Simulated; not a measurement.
System: W (space group Pbcm).

Computed with an electronic-structure code: all-electron LAPW DFT, no spin polarisation; energies at scaled volumes of the given cell, shape and fractions fixed, counted from the fit's minimum, third-order Birch-Murnaghan fit. All runs: no spin polarisation.

- k mesh: 9×6×6
- occupations: Fermi–Dirac
- smearing width: 0.05 eV
- potentials: all electron LAPW, scalar relativistic

What does the calculation give for the energy against volume, with one curve for each functional? The cases: r2SCAN; LDA.

The fitted equilibrium volumes, smallest first, are LDA 15.884, r2SCAN 16.408 Å³/atom. The fitted bulk moduli, smallest first, are r2SCAN 293.0, LDA 307.8 GPa.

r2SCAN:
```tsv
volume (Å³/atom)	energy (meV/atom)
15.81	21.04
16.15	3.86
16.49	0.32
16.82	9.13
17.16	29.05
17.49	58.96
17.83	97.82
```

LDA:
```tsv
volume (Å³/atom)	energy (meV/atom)
15.81	0
16.15	4
16.49	20
16.82	48
17.16	86
17.49	133
17.83	188
```

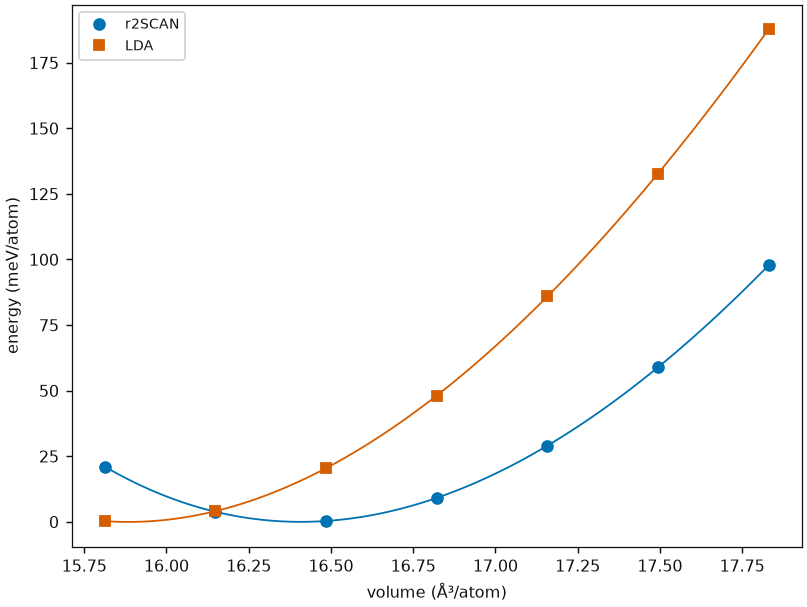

Limits of the calculation: the atomic fractions, and in a volume scan the shape, are frozen while scaling, which makes layered, chain and framework solids too stiff.

Wall times with 4 atoms in the input: LDA equation of state, 9 min; r2SCAN equation of state, 9.9 min. They ran on 2 threads of Arm Neoverse V2. This isn't a like-for-like benchmark. The hosts were shared, and the program was a development build.
